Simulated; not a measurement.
# Calculations on TaN

## 1. Relaxation

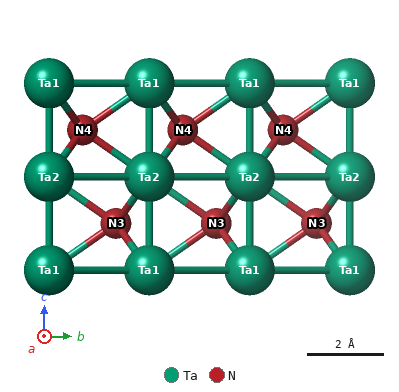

Starting structure of crystalline TaN (set up in P6_3/mmc) (coarse preliminary run). The picture is a ball-and-stick view of the cell of the calculation, repeated 1 × 3 × 1 with one cell outlined, seen along the a axis.

Level of theory: DFT PBE, scalar-relativistic, plane waves, PAW.

The input:
```yaml
crystal:
  lattice:
    - [3.0480019786, 0.0, 0.0]
    - [-1.5240009893, 2.6396471442, 0.0]
    - [0.0, 0.0, 4.918]
  atoms:
    - { symbol: Ta, position: [0.0, 0.0, 0.0] }
    - { symbol: Ta, position: [0.0, 0.0, 0.5] }
    - { symbol: "N", position: [0.3333333333, 0.6666666667, 0.25] }
    - { symbol: "N", position: [0.6666666667, 0.3333333333, 0.75] }
basis:
  ecutwfc: 420
kpoints:
  mp_grid: { grid: [6, 6, 4] }
hamiltonian:
  xc: pbe
scf:
  occupations: { method: gaussian, width: 0.1 }
output:
  forces: true
  stress: true
  eigenvalues: true
relax:
  adjacent_minimum: "off"
  f_tol: 0.05
  max_steps: 80
  cell: { stress_tol: 0.5 }
```

Launched with:
```bash
dft run input.yaml --threads 1 --pin off --max-ram 2560MiB --backend cpu --events-out ev --progress --plain --runs-dir out
```

Question: Predict the outcome.

Answer: The atoms keep their places relative to the cell (all moves are under 0.005 Å). Cell: a = b 3.048 → 2.918 Å (−4.3 %), c 4.918 → 5.906 Å (+20.1 %). Volume +10.1 %. Some distances before and after: Ta1–Ta2 2.459 → 2.953 Å, Ta1–Ta1 3.048 → 2.918 Å, Ta1–N3 2.147 → 2.240 Å. Among the angles between lasting bonds that change: Ta1–N4–Ta2 69.9° → 82.5°, Ta1–N4–Ta1 90.5° → 81.3°, Ta1–N4–Ta2 131.6° → 135.8°. The space group stays P6_3/mmc (No. 194). Over 6 accepted moves (8 points after the start) the energy falls by 2.760 eV per cell of the calculation. All forces vanish by symmetry, so only the cell relaxes. Pressure: 59.40 GPa at the start and 0.09 GPa at the end. The SCF was repeated twice at an unchanged geometry on a basis and grid sized afresh for the cell, which shifted the energy by 88.5 meV per cell of the calculation at most.

Step by step:

```
step  E − E(0), meV/atom  pressure, GPa  volume, Å³/atom                      note
   0                0.00          59.40            9.892                          
   1             -293.51          24.55           10.548                          
   2             -467.67           9.30           10.829                          
   3             -613.30           3.39           10.849                          
   4             -666.29           2.65           10.752                          
   5             -667.05           0.13           10.835                          
   6             -689.17           1.93           10.835  same geometry, new basis
   7             -689.83           0.08           10.891                          
   8             -690.03           0.09           10.891  same geometry, new basis
```

After the run, drawn alike:

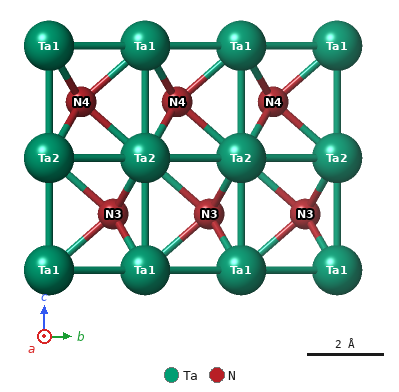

## 2. Relaxation

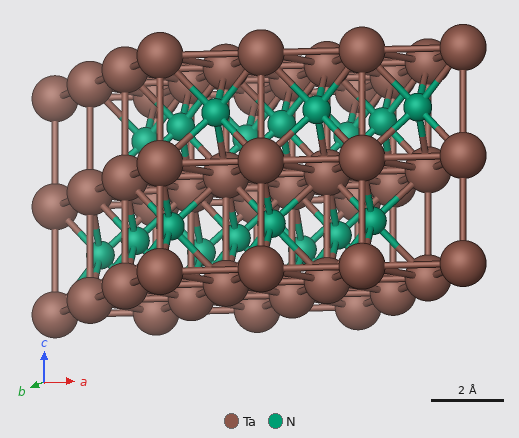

This is the input geometry for a relaxation of a crystal of TaN (set up in P6_3/mmc). A ball-and-stick model of the cell of the calculation, repeated 3 × 3 × 1 with one cell outlined, seen from a free direction.

Case: uniaxial strain along c of +4.0 %; a, b and atoms relaxed.

All numbers below come from DFT PBE, scalar-relativistic, plane waves, PAW.

Input
```yaml
crystal:
  lattice:
    - [2.8879302784, 0.0, 0.0]
    - [-1.4439651392, 2.5010209855, 0.0]
    - [0.0, 0.0, 6.1514393307]
  atoms:
    - { symbol: Ta, position: [0.0, 0.0, 0.0] }
    - { symbol: Ta, position: [0.0, 0.0, 0.5] }
    - { symbol: "N", position: [0.3333333335, 0.6666666665, 0.25] }
    - { symbol: "N", position: [0.6666666665, 0.3333333335, 0.75] }
basis:
  ecutwfc: 420
kpoints:
  mp_grid: { grid: [24, 24, 10] }
hamiltonian:
  xc: pbe
scf:
  occupations: { method: gaussian, width: 0.1 }
output:
  forces: true
  stress: true
  eigenvalues: true
relax:
  adjacent_minimum: "off"
  f_tol: 0.008
  max_steps: 40
  cell: { stress_tol: 0.015, fix: [c, angles] }
```

Launched with:
```bash
dft run input.yaml --threads 1 --pin off --max-ram 2560MiB --backend cpu --events-out ev --progress --plain --runs-dir out
```

Question: Predict the outcome.

Answer: No atom moves by more than 0.005 Å relative to the cell. Cell: a = b 2.888 → 2.900 Å (+0.4 %), c unchanged at 6.151 Å. Volume +0.9 %. Near-neighbour distances that change, for instance: Ta1–Ta1 2.888 → 2.900 Å, Ta1–N3 2.268 → 2.273 Å. The space group stays P6_3/mmc (No. 194). The energy falls by 1.0 meV per atom in 3 accepted moves (6 points after the start). All forces vanish by symmetry, so only the cell relaxes. The pressure goes from −6.82 to −9.25 GPa. The line search rejected the trial step at point 1 of the run, counted from 0. At 2 points the geometry stayed and the basis and grid were re-selected for the new cell (energy shift of 0.3 meV per atom at most each time). The run took 2.6 min on 1 thread of Intel(R) Xeon(R) Platinum 8559C (Emerald Rapids) (shared host), peak memory 1 GiB.

## 3. Series

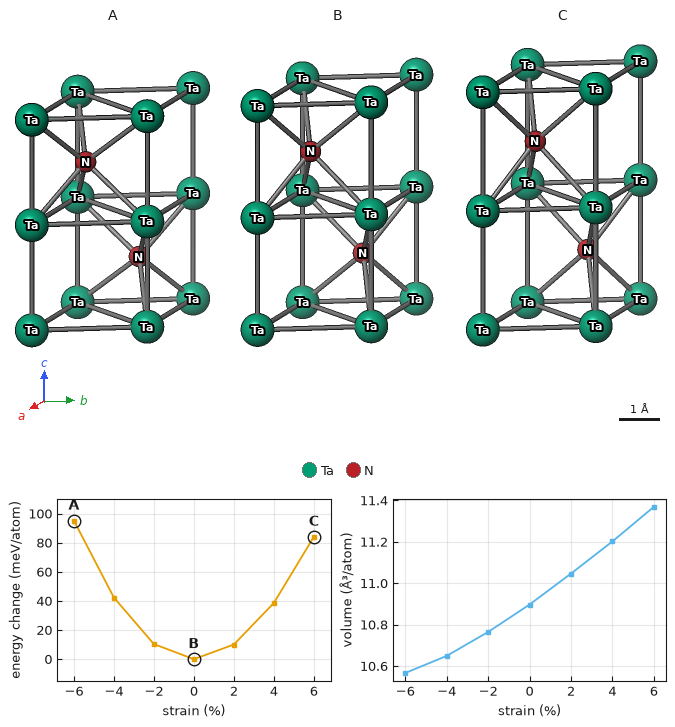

Members of a series of calculations on solid TaN (set up in P6_3/mmc), marked on the first curve. The picture is a ball-and-stick view of the cell of the calculation, seen slightly off an axis.

These are results of DFT PBE, scalar-relativistic, plane waves, PAW, not measurements. (plane-wave cutoff 420 eV; k-point mesh 24 × 24 × 10; occupations gaussian; smearing width 0.1 eV; no spin polarisation)

Question: Which kind of strain is it, and how does the structure respond?

Answer: Uniaxial strain along c; a, b and atoms relaxed. A (strain −6.0 %): energy change 95.2 meV/atom, volume 10.57 Å³ per atom. B (strain 0.0 %): energy change 0.0 meV/atom, volume 10.90 Å³ per atom. C (strain 6.0 %): energy change 84.1 meV/atom, volume 11.37 Å³ per atom. The rest compares A with C. The volume changes by +7.6 %, with a = b 2.963 → 2.894 Å (−2.3 %), c 5.560 → 6.270 Å (+12.8 %). Among the bonded contacts that change: Ta–Ta 2.780 → 3.135 Å, N–Ta 2.204 → 2.291 Å, Ta–Ta 2.963 → 2.894 Å.
